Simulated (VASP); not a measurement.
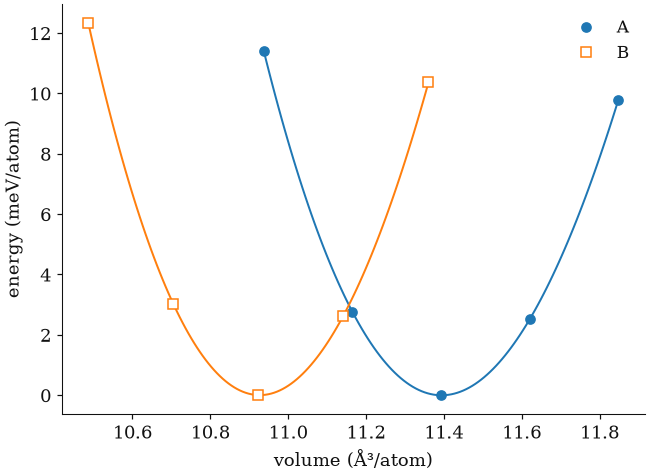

The figure compares two calculations of the energy against volume, each curve from its own zero. The first is for AlNi, space group Pm-3m (No. 221).

The cell holds 2 atoms.

Method: plane-wave DFT, collinear spins; energies at scaled volumes of the given cell, shape and fractions fixed, counted from the fit's minimum, third-order Birch-Murnaghan fit (VASP 6.6.1). Level: LDA, collinear spin.

```tsv
setting	value
k mesh	8×8×8
occupations	Fermi–Dirac
smearing width	0.05 eV
potentials	VASP PAW LDA potentials, recommended
wave cutoff	520 eV
```

In the second, Ni is replaced by Co on all its sites, which gives AlCo in the same structure.

Which of A and B is the second calculation, and what did the change do?

Answer. B. The equilibrium volume falls from 11.39 to 10.93 Å³/atom (−4.0 %) and the bulk modulus rises from 186 to 207 GPa (+11 %).

V0 and the bulk modulus come from third-order Birch–Murnaghan fits.

Run times: 9 timed runs behind this (LDA equation of state; inputs of 2 atoms) took 7.6 to 48 s of wall time each (median 9.6 s), on one MPI rank of Intel Xeon Platinum 8488C (Sapphire Rapids). Launch command: `mpirun -np 1 vasp_std > vasp.out`. The hosts were shared with other jobs.
